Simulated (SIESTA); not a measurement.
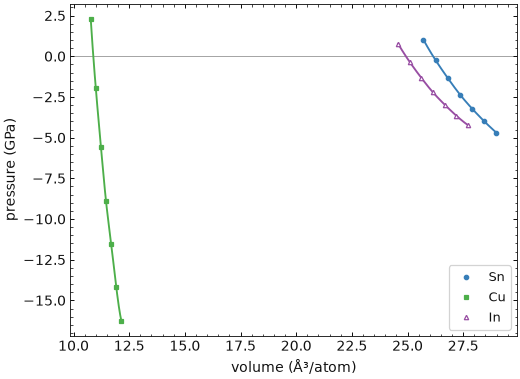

The picture above shows the pressure against volume, with one curve for each element, for Cu, In and Sn (all in space group I4/mmm (No. 139)).

Method: DFT in numerical atomic orbitals with pseudopotentials, no spin polarisation; energies at scaled volumes of the given cell, shape and fractions fixed, counted from the fit's minimum, third-order Birch-Murnaghan fit (SIESTA 5.4.2). Level: LDA.

occupations Fermi–Dirac; smearing width 0.05 eV; potentials PseudoDojo 0.4 standard, converted to PSML, two zetas on semicore shells.

Settings that differ: Sn: k mesh 10×10×10; Cu: k mesh 13×13×13; In: k mesh 11×11×11.

### Order the curves by fitted equilibrium volume, smallest first.

Cu 10.889, In 24.925, Sn 26.149 Å³/atom.

### Order the curves by fitted bulk modulus, smallest first.

In 52.5, Sn 57.9, Cu 197.9 GPa.

### For Sn: read off the course of the pressure.

It falls from 1.02 GPa at volume 25.71 Å³/atom to −4.70 GPa at 28.99 Å³/atom, and changes sign near 26.16 Å³/atom.

### For Cu: how does the pressure vary with volume?

It falls from 2.31 GPa at volume 10.77 Å³/atom to −16.25 GPa at 12.15 Å³/atom, and changes sign near 10.89 Å³/atom.

### For In: read off the course of the pressure.

It falls from 0.77 GPa at volume 24.57 Å³/atom to −4.23 GPa at 27.71 Å³/atom, and changes sign near 24.93 Å³/atom.

Limits of the calculation: mulliken charges mean little with such far-reaching orbitals; short basis over semicore shells (Cu); the atomic fractions, and in a volume scan the shape, are frozen while scaling, which makes layered, chain and framework solids too stiff.

Cost: 3 timed runs behind this (LDA equation of state) took 2.4 to 8.8 min of wall time each, on one thread of various Arm Neoverse and Intel Xeon processors. The hosts were shared with other jobs.
